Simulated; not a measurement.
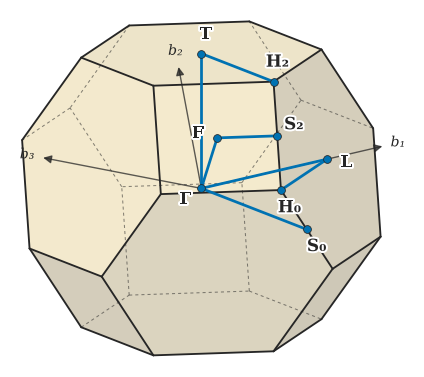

Crystal: GeTe, the end point of a relaxation at a target pressure of 2 GPa with DFT PBE, scalar-relativistic, plane waves, PAW. The figure shows the first Brillouin zone with its special points and a band path. All values are computed from the atomic coordinates in the standard setting (tolerance 0.002 Å).

Labels and path follow the convention of Hinuma et al. (2017), as computed by seekpath; the arrows show the directions of the reciprocal primitive vectors b₁, b₂, b₃.

Question: Name the Bravais lattice of the crystal.

Answer: A rhombohedral lattice (hR; extended symbol hR1). The zone is a truncated octahedron in its combinatorial type: 14 faces (6 with 4 edges, 8 with 6 edges), 36 edges, 24 vertices.

Question: Write the standard path through the labelled points.

Answer: Γ–T–H₂ | H₀–L–Γ–S₀ | S₂–F–Γ

Time and hardware: the run behind this (2 atoms in its input) needed 2.6 min (wall time) on one thread of Arm Neoverse V1, with a peak memory of 0.51 GiB. The host was shared, so the time is rough. The program was a development build.
